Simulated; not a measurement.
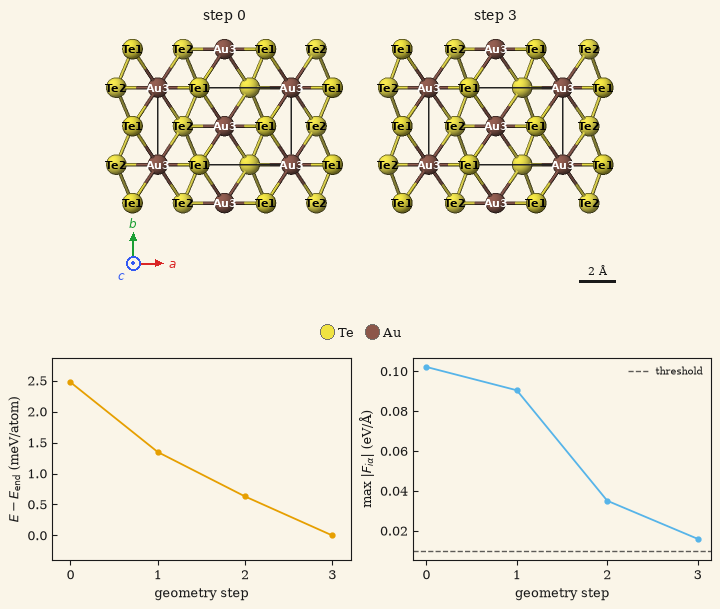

First and last geometry of a relaxation of crystalline Te₂Au (set up in C2/m), with the history of the run. A ball-and-stick model of the conventional cell (2 times the calculation's cell), seen along the c axis. Lengths and directions refer to the drawn axes.

Case: volume × 1.06, shape and atoms relaxed.

These are results of DFT PBE, scalar-relativistic, plane waves, PAW, not measurements. Settings: plane-wave cutoff 420 eV; k-point mesh 12 × 12 × 8; occupations gaussian; smearing width 0.1 eV; no spin polarisation; cell relaxed at fixed volume; force threshold 0.01 eV/Å; at most 30 steps.

> What do the curves and the structures tell?

The run was cut off at its time limit before it had confirmed the relaxation, so the last structure need not be the relaxed one. After 3 geometry steps the energy has fallen by 2.5 meV per atom. The largest force component goes from 0.1 to 0.016 eV/Å. Pressure: −2.67 GPa at the start and −1.79 GPa at the end. The largest moves relative to the cell, 0.060 Å, are those of Te1 and Te2. Te2 goes along +a. Au stays in place. The drawn cell changes at constant volume: a 7.483 → 7.510 Å (+0.4 %), b 4.318 → 4.319 Å (0.0 %), c 5.268 → 5.247 Å (−0.4 %). Near-neighbour distances that change, for instance: Te1–Au3 2.771 → 2.723 Å, Te1–Te2 3.234 → 3.197 Å, Te1–Au3 (another image) 3.001 → 3.031 Å. Among the angles between lasting bonds that change: Te2–Te1–Au3 164.6° → 162.1°, Te2–Te1–Au3 98.0° → 100.2°. The space group stays C2/m (No. 12).

```json
{"step": "0", "E − E(0), meV/atom": "0.00", "largest force component, eV/Å": "0.1022", "pressure, GPa": "-2.67"}
{"step": "1", "E − E(0), meV/atom": "-1.13", "largest force component, eV/Å": "0.0905", "pressure, GPa": "-1.95"}
{"step": "2", "E − E(0), meV/atom": "-1.84", "largest force component, eV/Å": "0.0351", "pressure, GPa": "-2.00"}
{"step": "3", "E − E(0), meV/atom": "-2.47", "largest force component, eV/Å": "0.0160", "pressure, GPa": "-1.79"}
```

Cost: the PBE fixed-volume relaxation behind this (3 atoms in its input) was stopped at its time limit after 3.6 min of wall time on one thread of Arm Neoverse V1, with a peak memory of 0.81 GiB. The command was `dft run input.yaml --threads 1 --pin off --max-ram 2560MiB --backend cpu --events-out ev --progress --plain --runs-dir out`. The host was shared, and the program was a development build.
